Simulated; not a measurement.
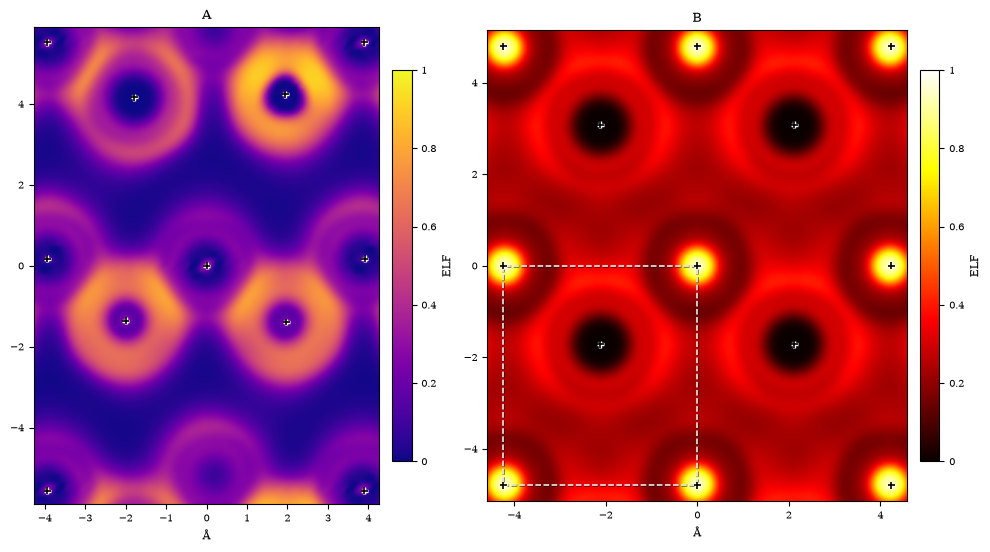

The ELF of 2 systems, each on a plane through atoms (crosses mark nuclei in the plane).

Computed with DFT PBEsol, scalar-relativistic, plane waves, PAW.

System 1: Cu₃Sn, the (010) plane of the conventional cell. Space group Pmmn; computed without spin polarisation.

```
Cu Sn
1.0
     4.23745    0.00000    0.00000
     0.00000    5.44399    0.00000
     0.00000    0.00000    4.79789
Cu Sn
6 2
Direct
  0.50000 0.00000 0.29579
  0.00000 0.50000 0.70421
  0.00000 0.24620 0.15379
  0.00000 0.75380 0.15379
  0.50000 0.74620 0.84621
  0.50000 0.25380 0.84621
  0.00000 0.00000 0.65406
  0.50000 0.50000 0.34594
```

System 2: Ga₈SbAs₄P₂ (cell with a defect), the (011̄) plane of the calculation cell. Computed without spin polarisation.

```yaml
crystal:
  lattice:
    - [3.92216, 6.79338, 0.00000]
    - [-3.92216, 6.79338, 0.00000]
    - [0.00000, 4.52892, 6.40863]
  atoms:
    - { symbol: Ga, position: [0.00361, 0.00196, 0.99247] }
    - { symbol: Ga, position: [0.97329, 0.51416, 0.99838] }
    - { symbol: Ga, position: [0.49880, 0.08672, 0.97317] }
    - { symbol: Ga, position: [0.49880, 0.44131, 0.97317] }
    - { symbol: Ga, position: [0.48785, 0.48420, 0.54375] }
    - { symbol: Ga, position: [0.49933, 0.00672, 0.48723] }
    - { symbol: Ga, position: [0.00446, 0.49080, 0.50687] }
    - { symbol: Ga, position: [0.00446, 0.99786, 0.50687] }
    - { symbol: Sb, position: [0.40108, 0.85109, 0.89675] }
    - { symbol: P, position: [0.87136, 0.36784, 0.87626] }
    - { symbol: P, position: [0.87136, 0.88454, 0.87626] }
    - { symbol: As, position: [0.87609, 0.87083, 0.38225] }
    - { symbol: As, position: [0.87146, 0.37537, 0.37780] }
    - { symbol: As, position: [0.38157, 0.87151, 0.36671] }
    - { symbol: As, position: [0.38157, 0.38021, 0.36671] }
```

> Match each panel to its system.

Panel A is system 2, Ga₈SbAs₄P₂: the plane holds Ga, Sb, P and As. Ga–P (2.34 Å): the ELF peaks at about 0.90 in the valence shell of P, 0.8 Å from its nucleus, and is about 0.75 at the midpoint. Panel B is system 1, Cu₃Sn: the plane holds Cu and Sn.

Wall-clock times: PBEsol relaxation (15 atoms), 64 s on 4 threads of Intel Xeon Platinum 8259CL (Skylake/Cascade Lake); PBEsol single point (8 atoms), 2.1 min on 2 threads of Intel Xeon at 2.5 GHz (Skylake/Cascade Lake). Launch command of the longer: `dft run input.yaml --threads 2 --pin off --max-ram 5120MiB --backend cpu --events-out ev --progress --plain --runs-dir out`. This isn't a like-for-like benchmark. The hosts were shared, so the times are rough. The program was a development build.
